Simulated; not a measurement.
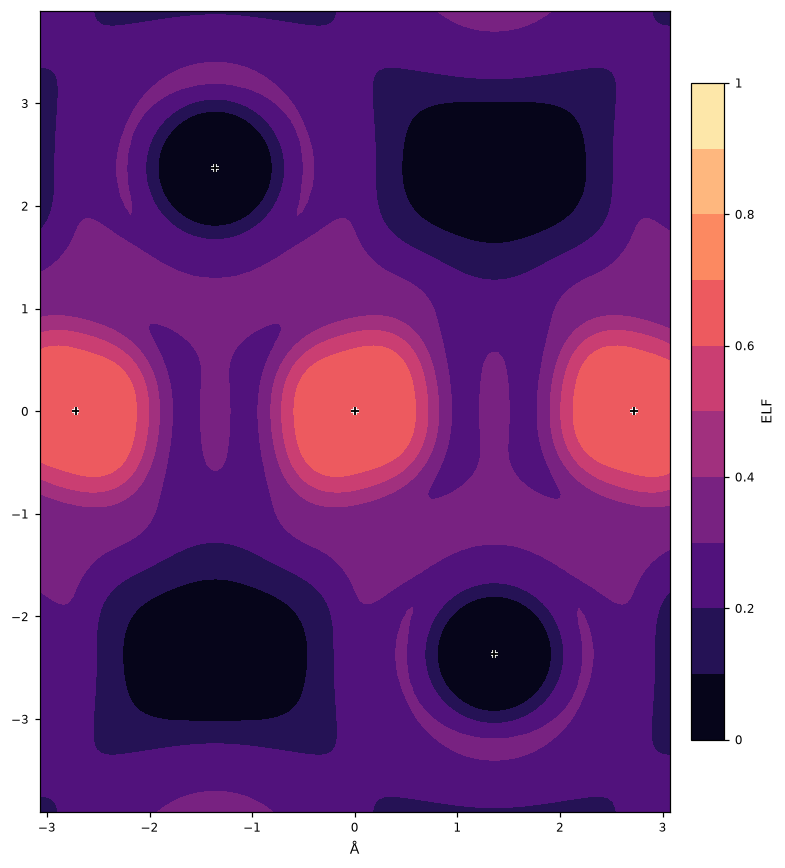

The electron localisation function on a plane through atoms (crosses mark nuclei in the plane).

These are results of Kohn-Sham DFT of a periodic cell, LDA, built-in PAW, not measurements.

Candidates:
A. SnPt, a = 4.10 Å, b = 4.10 Å, c = 5.44 Å, α = 90.00°, β = 90.00°, γ = 120.00°. Space group P6₃/mmc.
B. CoO, a = 2.74 Å, b = 2.74 Å, c = 2.66 Å, α = 90.00°, β = 90.00°, γ = 120.00°. Space group P-6m2; a generated structure, not necessarily the stable one; spin-polarised.
C. Cs2AgBiBr6, a = 11.23 Å, b = 11.23 Å, c = 11.23 Å, α = 90.00°, β = 90.00°, γ = 90.00°. Space group Fm-3m; not relaxed (largest force 0.3 eV/Å).

Q: Which candidate gave the map?

A: Candidate A: SnPt on the (110) plane of the conventional cell, which holds Pt and Sn. Pt–Pt (2.72 Å): the ELF is about 0.35 at the midpoint. Sn–Pt (2.73 Å): the ELF is about 0.35 at the midpoint.

Time and hardware: 3 timed runs behind this (inputs of 2 to 10 atoms) took 9.6 to 43 s of wall time each, on 1 to 4 threads of Arm Neoverse V2 or Intel Xeon at 2.3 GHz. The hosts were shared with other jobs. The program was a development build.
